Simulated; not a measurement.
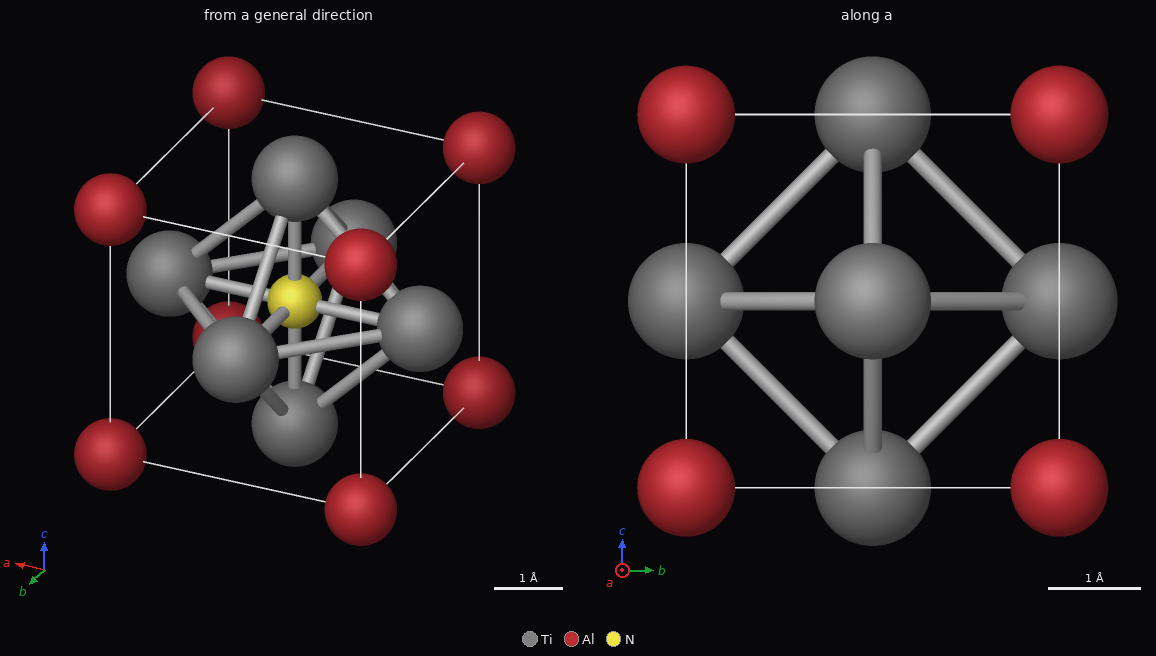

View from a general direction and along the a axis, drawn as a ball-and-stick model. The conventional unit cell is drawn as a box.

Bonds shown: N–Ti up to 2.57 Å, Ti–Ti up to 2.94 Å (cut-off distances).

> What is the chemical formula?

Ti₃AlN. The cell holds 3 Ti, 1 Al, 1 N, counting shared atoms by their share.

> Identify the Bravais lattice.

Primitive cubic.

> Which textbook structure type do you recognise?

Cubic antiperovskite.

It goes back to a structure listed in the Materials Project. Relaxation method: unnamed code, DFT PBE+D3(BJ), scalar-relativistic, plane waves, PAW.

Time and hardware: the PBE+D3(BJ) cell relaxation behind this took 21 s on one thread of Intel Xeon 6975P-C (Granite Rapids). Shared host; development build.
